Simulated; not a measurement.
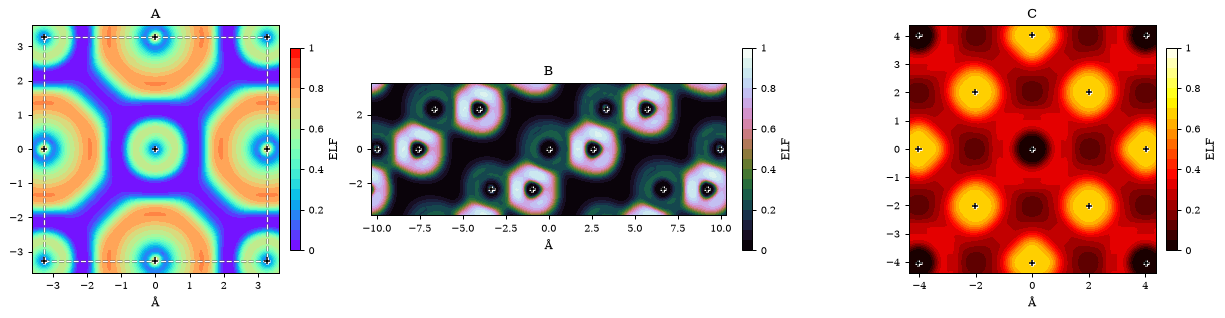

The electron localisation function of 3 systems, each on a plane through atoms (crosses mark nuclei in the plane).

Computed with DFT PBE, scalar-relativistic, plane waves, PAW.

System 1: InGaP2, the (110) plane of the conventional cell. Space group R3m; a structure from a database of computed crystals, not necessarily the ambient phase.

```yaml
crystal:
  lattice:
    - [4.05334, 0.00000, 0.00000]
    - [-2.02667, 3.51029, 0.00000]
    - [0.00000, 0.00000, 19.93598]
  atoms:
    - { symbol: In, position: [0.33333, 0.66667, 0.16719] }
    - { symbol: In, position: [0.00000, 0.00000, 0.50053] }
    - { symbol: In, position: [0.66667, 0.33333, 0.83386] }
    - { symbol: Ga, position: [0.00000, 0.00000, 0.00022] }
    - { symbol: Ga, position: [0.66667, 0.33333, 0.33355] }
    - { symbol: Ga, position: [0.33333, 0.66667, 0.66689] }
    - { symbol: P, position: [0.00000, 0.00000, 0.11949] }
    - { symbol: P, position: [0.66667, 0.33333, 0.45282] }
    - { symbol: P, position: [0.33333, 0.66667, 0.78616] }
    - { symbol: P, position: [0.33333, 0.66667, 0.29643] }
    - { symbol: P, position: [0.00000, 0.00000, 0.62976] }
    - { symbol: P, position: [0.66667, 0.33333, 0.96310] }
```

System 2: SbPt7, the (001) plane of the conventional cell. Space group Fm-3m; a structure from a database of computed crystals, not necessarily the ambient phase; computed without spin polarisation.

System 3: NaI, the (010) plane of the conventional cell. Space group Fm-3m.

```xyz
8
Lattice="6.5290 0.0000 0.0000 0.0000 6.5290 0.0000 0.0000 0.0000 6.5290" Properties=species:S:1:pos:R:3 pbc="T T T"
Na    0.0000    0.0000    0.0000
Na    3.2645    3.2645    0.0000
Na    3.2645    0.0000    3.2645
Na    0.0000    3.2645    3.2645
I     3.2645    0.0000    0.0000
I     0.0000    3.2645    0.0000
I     0.0000    0.0000    3.2645
I     3.2645    3.2645    3.2645
```

> Match each panel to its system.

Panel A is system 3, NaI: the plane holds Na and I. Na–I (3.26 Å): the ELF peaks at about 0.80 in the valence shell of I, 1.3 Å from its nucleus, and falls to about 0 next to Na: a largely ionic contact. Panel B is system 1, InGaP2: the plane holds In, Ga and P. Ga–P (2.38 Å): the ELF peaks at about 0.90 between the atoms, as expected for a shared electron pair. Panel C is system 2, SbPt7: the plane holds Sb and Pt. Sb–Pt (2.85 Å): the ELF is about 0.35 at the midpoint.

Wall time of the runs: PBE single point (8 atoms), 7.3 s on 2 threads; PBE cell relaxation (2 runs, 2 to 4 atoms), 1.8 to 58 s each on 1 to 2 threads. They ran on Intel Xeon 6975P-C (Granite Rapids). Launch command of the longest: `dft run input.yaml --threads 2 --pin off --max-ram 6144MiB --backend cpu --events-out ev --progress --plain --runs-dir out`. Each time covers all that its run computed. The hosts were shared with other jobs. The program was a development build.
